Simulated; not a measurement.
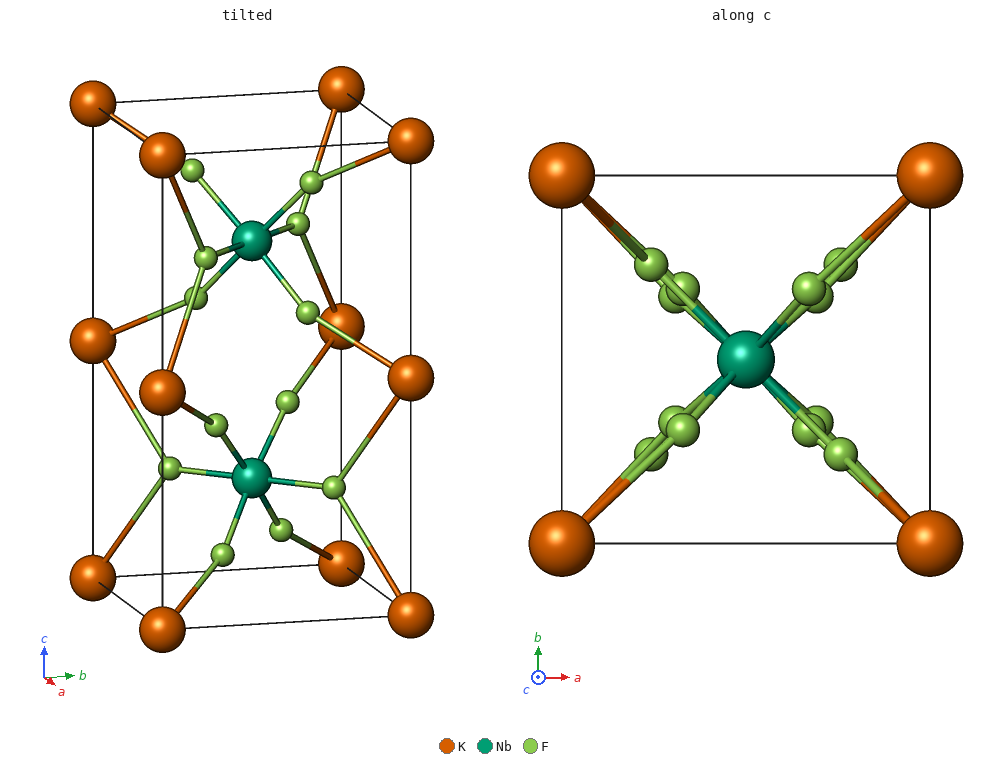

Shown here is a ball-and-stick view of the crystal, taken slightly off an axis and along the c axis. The wireframe shows the conventional unit cell.

Edges and angles: a = 5.35 Å, b = 5.35 Å, c = 10.06 Å, α = 90.00°, β = 90.00°, γ = 90.00°.

**Read off the composition.**

KNbF₆. The cell holds 2 K, 2 Nb, 12 F, counting shared atoms by their share.

**Give the space group.**

P-4c2 (No. 116), with K on 2c, Nb on 2b, F on 4e and F on 8j.

**Describe the environment of the Nb atoms.**

Six F in an octahedral arrangement at about 1.9 Å.

**What extended units do the bonds make?**

With all bonds counted the structure is a three-dimensional framework. Leaving out the bonds to K, what remains is separate NbF6 groups.

It goes back to a structure listed in the Materials Project. Earlier steps of the study may have refined or changed the cell and positions. An electronic-structure calculation with the program was run on it.

Timing: the run behind this (16 atoms in its input) took 37 s of wall time on one thread of Intel Xeon Platinum 8488C (Sapphire Rapids). The host was shared with other jobs. The program was a development build.
